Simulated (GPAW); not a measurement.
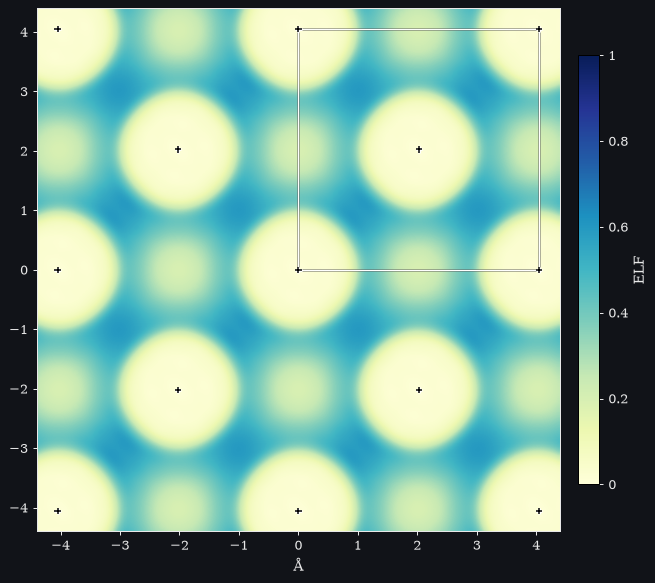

The electron localisation function on a plane through atoms (crosses mark nuclei in the plane).

Level of theory: Kohn-Sham DFT of a periodic cell, LDA, GPAW PAW data sets (gpaw-data 1.2.1) (GPAW).

Candidates:
A. Al, a = 4.05 Å, b = 4.05 Å, c = 4.05 Å, α = 90.00°, β = 90.00°, γ = 90.00°. Space group Fm-3m; computed pressure about −4 GPa in this cell.
B. MoSe, a = 3.50 Å, b = 3.50 Å, c = 3.50 Å, α = 90.00°, β = 90.00°, γ = 90.00°. Space group Pm-3m; a cell that goes back to a database of computed crystals (as listed there, or changed since), not necessarily the ambient phase; a generated structure, not necessarily the stable one; computed pressure about −32 GPa in this cell.
C. AlRu, a = 2.99 Å, b = 2.99 Å, c = 2.99 Å, α = 90.00°, β = 90.00°, γ = 90.00°. Space group Pm-3m; computed pressure about −8 GPa in this cell.

> Which system is this?

Candidate A: Al on the (010) plane of the conventional cell, which holds Al. Al–Al (2.86 Å): the ELF is about 0.60 at the midpoint.

Run times: 3 timed runs behind this (LDA band structure) took 9.1 to 37 s of wall time each, on one thread of various Arm Neoverse and Intel Xeon processors. The hosts were shared with other jobs, which can slow a run.
